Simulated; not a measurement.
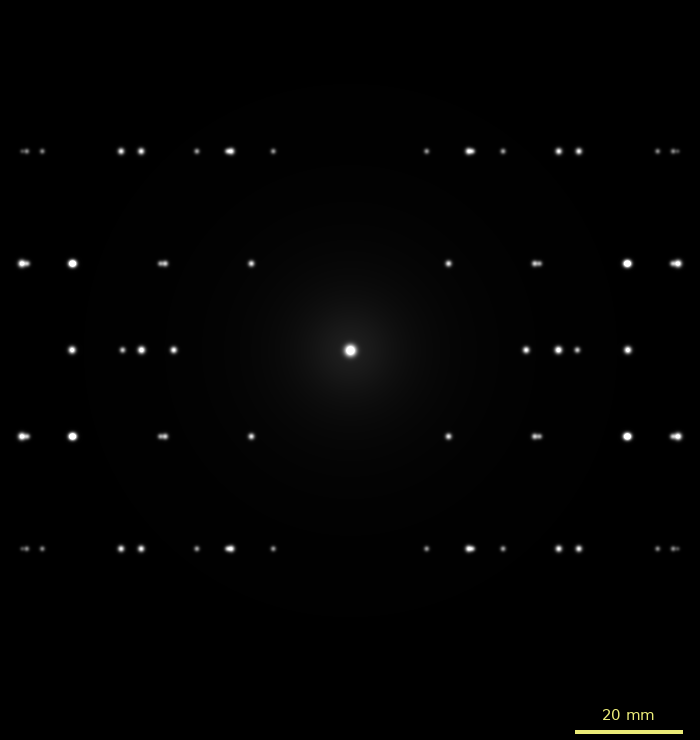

Simulated X-ray rotation photograph: Co Kα radiation (λ = 1.7902 Å), cylindrical film of radius 57.3 mm unrolled, rotation axis vertical and normal to the beam, kinematic intensities without Lorentz or polarisation factors, the film spanning ±63° about the beam; spots down to d = 1.63 Å.

Question: What lattice repeat along the rotation axis do the layer lines give?

Answer: The first layer line lies 16.3 mm from the equator, so tan ν = 0.284, sin ν = 0.273 and the period is λ/sin ν = 6.55 Å. Further lines follow at 37.4 mm.

The crystal is Ge₂Pt, space group Pnnm (No. 58), a = 5.82 Å, b = 6.27 Å, c = 3.00 Å. Structure: the geometry relaxed with the program, DFT PBE, scalar-relativistic, plane waves, PAW.

Question: About which axis was it rotated?

Answer: About [101] (or an equivalent direction), whose length in the conventional cell is 6.551 Å.

Time and hardware: the PBE cell relaxation behind this (6 atoms in its input) took 3.6 min on one thread (processor not recorded). The program was a development build.
